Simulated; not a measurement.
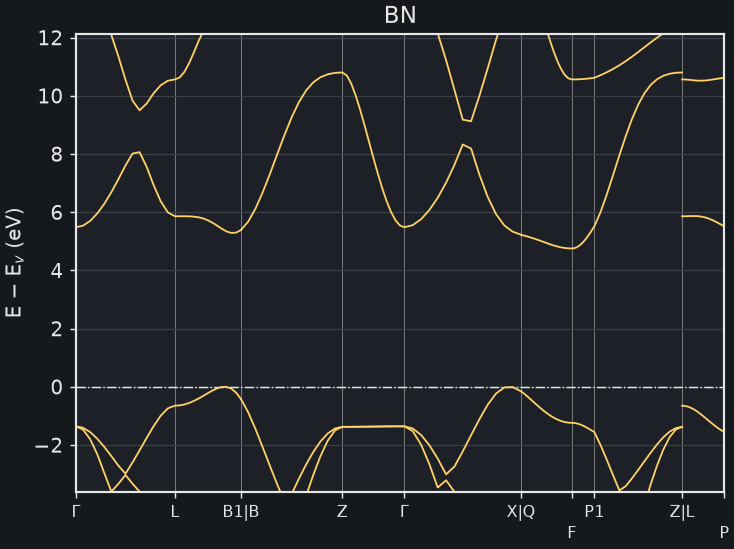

Write a caption that states what the plot shows.

Band structure of BN, space group R3m (No. 160), 2 atoms in the primitive cell (a = 2.502 Å, c = 10.119 Å (hexagonal axes)). Computed with an electronic-structure code: r2SCAN, built-in PAW, no spin polarisation, no spin-orbit coupling, 12×12×12 k mesh, 500 eV cutoff. Energies are counted from the top of the valence band.

An insulator. The gap along this path is 4.76 eV and indirect, from the valence-band top between L and B1 to the conduction-band bottom at F; the smallest direct gap is 5.34 eV, between Γ and X. The direct gaps are 6.84 eV at Γ, 5.99 eV at F and 7.07 eV at P1.

The PAW data sets were made with another functional. LDA, GGA and most meta-GGA functionals understate gaps. The usual form of BN is layered hexagonal. In reduced coordinates of the cell that was run, L is (0.5, 0, 0), B1 is (0.5, 0.197, −0.197), B is (0.803, 0.5, 0.197), Z is (0.5, 0.5, 0.5), X is (0.349, 0, −0.349), Q is (0.651, 0.349, 0), F is (0.5, 0.5, 0), P1 is (0.651, 0.651, 0.197) and P is (0.803, 0.349, 0.349).

A run of the r2SCAN band structure behind this (2 atoms in its input) needed 5.5 s of wall time on 2 threads of Arm Neoverse V2, with a peak memory of 0.37 GiB. Command: `dft run input.yaml --threads 2 --pin off --max-ram 5632MiB --backend cpu --events-out ev --progress --plain --runs-dir out`. The host was shared, and the program was a development build.
